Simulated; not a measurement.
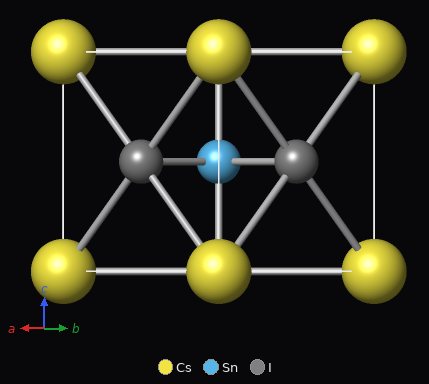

Figure: ball-and-stick view along [110]. The parallelepiped is the conventional unit cell.

Edges and angles: a = 5.77 Å, b = 5.77 Å, c = 5.77 Å, α = 90.00°, β = 90.00°, γ = 90.00°.

The composition is CsSnI$_{3}$.

> What does the coordination shell of Sn look like?

Six I in an octahedral arrangement at about 2.9 Å.

> Is the bonded network molecular, chain-like, layered or three-dimensional?

The bonds build a three-dimensional framework.

It goes back to a measured structure from the Crystallography Open Database. Later steps of the study changed the cell or its atoms. An electronic-structure calculation with the program was run on it.

At this level of theory the run's own cell isn't at rest (compressed, at 5 GPa), so its distances can differ from those at equilibrium, the more so the softer the solid.

The PBEsol single point behind this (5 atoms in its input) took 17 s of wall time on one thread of Arm Neoverse V1, with a peak memory of 0.48 GiB. The host was shared, so the time is rough. The program was a development build.
